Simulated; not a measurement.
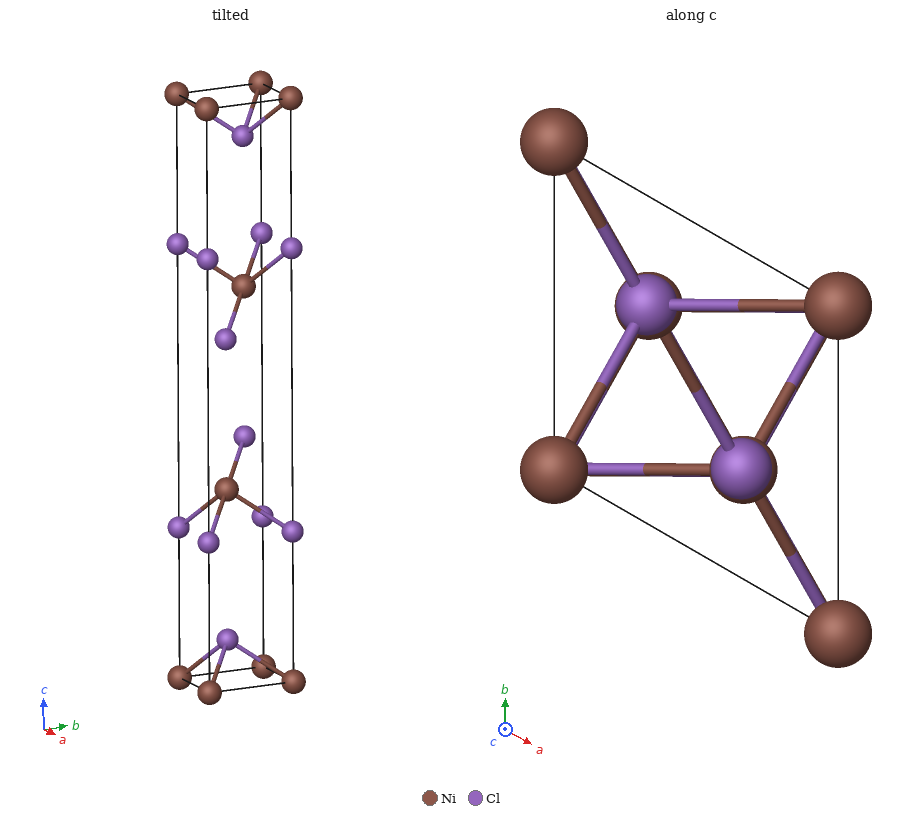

The crystal in a ball-and-stick representation, seen slightly off an axis and along the c axis. The lines enclose the unit cell; boundary atoms appear with their images. Cell: a = 3.453 Å, b = 3.453 Å, c = 17.181 Å, α = 89.43°, β = 91.15°, γ = 120.00°.

What can be read from this drawing?

Composition: NiCl2. Strictly the space group is P-1 (No. 2, within 0.01 Å). It is a distorted form of a rhombohedral (trigonal R) structure, space group R-3m (No. 166) within 0.25 Å: cadmium chloride (CdCl₂) type. The cell has 9 atoms, namely 3 Ni, 6 Cl. Each Ni has six Cl in an octahedral arrangement at about 2.4 Å. Cl is surrounded by three Ni in a trigonal pyramidal arrangement at about 2.4 Å. The contacts within bonding distance build NiCl2 layers parallel to (001).

The starting point was a structure based on an entry of the Crystallography Open Database. Later steps of the study changed the cell or its atoms. The atoms were relaxed in a fixed cell with DFT PBE+D3(BJ), scalar-relativistic, plane waves, PAW.

Time and hardware: the PBE+D3(BJ) relaxation behind this (9 atoms in its input) took 3 min of wall time on one thread (processor not recorded). The program was a development build.
